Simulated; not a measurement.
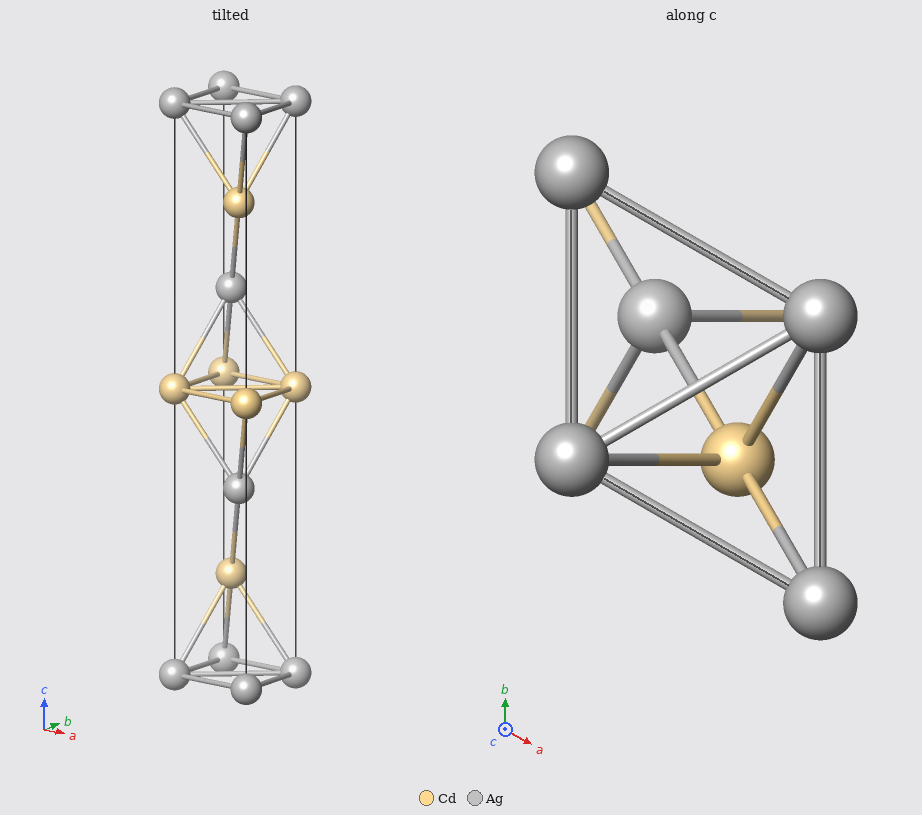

An orthographic ball-and-stick view of the structure, slightly off an axis and along the c axis. Lines trace the edges of the conventional unit cell.

Explain the picture.

The structure is one of CdAg. The space group is R-3m (No. 166); the lattice is rhombohedral (trigonal R). Counting shared atoms by their share gives 3 Cd, 3 Ag, or 6 atoms. The Cd atoms are each bonded to six Cd and six Ag in a cuboctahedral arrangement. Ag sits among six Cd and six Ag in a cuboctahedral arrangement. The bonds build a three-dimensional framework.

It goes back to a structure listed in the Materials Project. Earlier steps of the study may have refined or changed the cell and positions. It went into a calculation with the program.

A run of the r2SCAN single point behind this (2 atoms in its input) needed 5.3 s on one thread (processor not recorded). The program was a development build.
